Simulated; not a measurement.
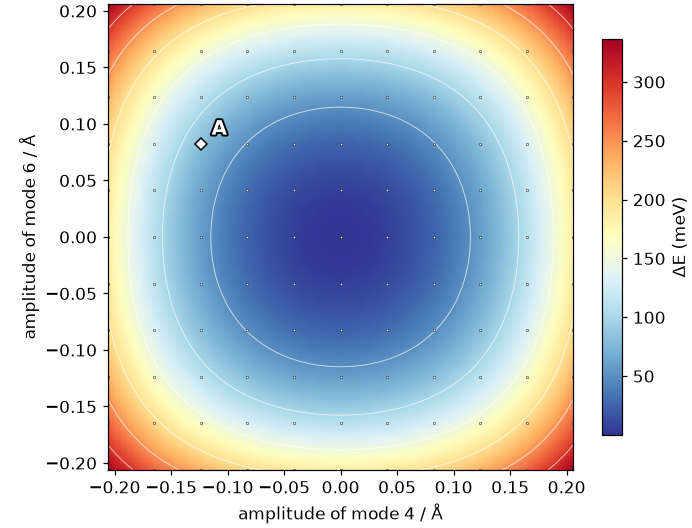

BaTe (Fm-3m, No. 225; 2 atoms in the cell). The energy is mapped over two normal modes frozen in (zone-centre modes of the 2-atom cell of this scan). The first coordinate is: amplitude of mode 4 (88 cm⁻¹), largest displacement; the second: amplitude of mode 6 (88 cm⁻¹), largest displacement. Nothing is relaxed (the cell and all other modes fixed). The scan uses an 11 × 11 grid; 21 points were computed and 100 follow by symmetry. Points are written as (first, second). Energies: meV per cell, counted from the lowest grid point. These are results of DFT PBE, scalar-relativistic, plane waves, PAW, not measurements. Settings: cutoff 420 eV, k-mesh 8×8×8, gaussian smearing 0.05 eV, no spin polarisation.

In the figure: a smooth colour map with a few white contour lines, dots at the grid points, the point A. Between grid points the surface is interpolated.

### Is A at rest? If not, where is it pushed?

A, at (−0.124 Å, 0.082 Å), is not a stationary point. The computed force is 990 meV for each Å towards larger values of the first coordinate and 580 meV for each Å towards smaller values of the second coordinate.

Cost: the run behind this (2 atoms in its input) took 5.4 min on one thread of Arm Neoverse V2. The command was `dft run input.yaml --threads 1 --pin off --max-ram 2048MiB --backend cpu --events-out ev --progress --plain --runs-dir out`. The host was shared, so the time is rough. The program was a development build.
